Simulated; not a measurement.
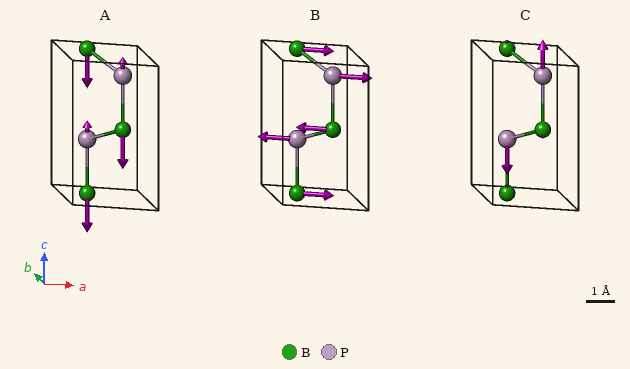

Three optical modes of crystalline BP at the zone centre, in no order (one member of each degenerate set). The purple arrows give the relative displacements of the atoms. The picture is a ball-and-stick view of the cell of the calculation, seen slightly off an axis.

These are results of DFT PBE, scalar-relativistic, plane waves, PAW, not measurements. Set-up: plane-wave cutoff 420 eV; k-point mesh 12 × 12 × 6; occupations fixed; no spin polarisation.

Frequencies are those without the non-analytic (LO–TO) term.

> Rank the modes by frequency, softest first.

B (215 cm⁻¹), C (508 cm⁻¹), A (787 cm⁻¹). B, E₂: All motion is along a; atoms of one kind move against one another, with no net shift of any sublattice; it mainly bends the B–P bonds; the kinetic energy is shared as P 76 %, B 24 %. C, B₁: All motion is along c; atoms of one kind move against one another, with no net shift of any sublattice; it stretches the B–P bonds (1.99 Å). A, A₁: The B sublattice moves against the P sublattice, along c; it stretches the B–P bonds (1.99 Å); the kinetic energy is shared as B 74 %, P 26 %.

Run time: the PBE phonon run behind this took 2.9 min of wall time on one thread of AMD EPYC 9R45 (Zen 5), with a peak memory of 0.93 GiB. Launch command: `dft run input.yaml --threads 1 --pin off --max-ram 2560MiB --backend cpu --events-out ev --progress --plain --runs-dir out`. The host was shared with other jobs. The program was a development build.
